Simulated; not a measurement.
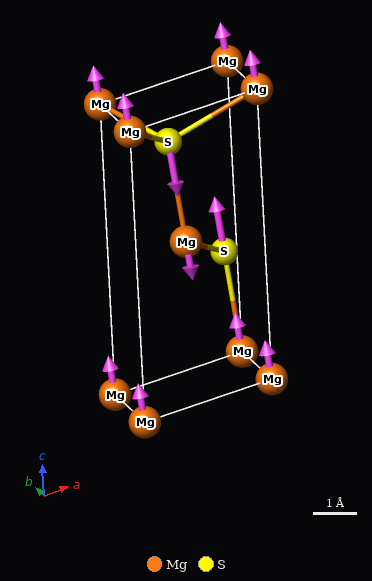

One vibrational mode of crystalline MgS at the zone centre of a doubled cell. Displacements are drawn as pink arrows; their common scale and sign are arbitrary. The picture is a ball-and-stick view of the cell of the calculation, seen slightly off an axis.

Computed with DFT PBEsol, scalar-relativistic, plane waves, PAW.

Input
```yaml
crystal:
  lattice:
    - [0.0, -2.8258920363, -2.8258920363]
    - [-2.8258920363, 0.0, -2.8258920363]
    - [2.8258920363, 2.8258920363, -5.6517840726]
  atoms:
    - { symbol: Mg, position: [0.0, 0.0, 0.0] }
    - { symbol: Mg, position: [0.5, 0.5, 0.5] }
    - { symbol: S, position: [0.375, 0.375, 0.875] }
    - { symbol: S, position: [0.875, 0.875, 0.375] }
basis:
  ecutwfc: 420
kpoints:
  mp_grid: { grid: [6, 6, 8] }
hamiltonian:
  xc: pbesol
scf:
  occupations: { method: gaussian, width: 0.05 }
output:
  eigenvalues: true
phonons:
  method: fd
  supercell: [1, 1, 1]
  amplitude: 0.02
  eigenvectors: true
  dielectric: false
```

Command:
```bash
dft run input.yaml --threads 2 --pin off --max-ram 5120MiB --backend cpu --events-out ev --progress --plain --runs-dir out
```

Frequencies are those without the non-analytic (LO–TO) term.

Describe the mode and give its frequency.

Answer. This is a non-degenerate mode at 270 cm⁻¹, level 2 of 5, counted from below (the three translations aside). All motion is along [1 1 −3] of the drawn cell; atoms of one kind move against one another, with no net shift of any sublattice; the kinetic energy is shared as S 79 %, Mg 21 %. It changes sign from one half of the doubled cell to the other: it belongs to the zone boundary, q = (0, 0, 1/2) in the reciprocal vectors of the undoubled cell.

Cost: the PBEsol phonon run behind this took 54 s (wall time) on 2 threads of Arm Neoverse V2, with a peak memory of 0.59 GiB. The host was shared, so the time is rough. The program was a development build.
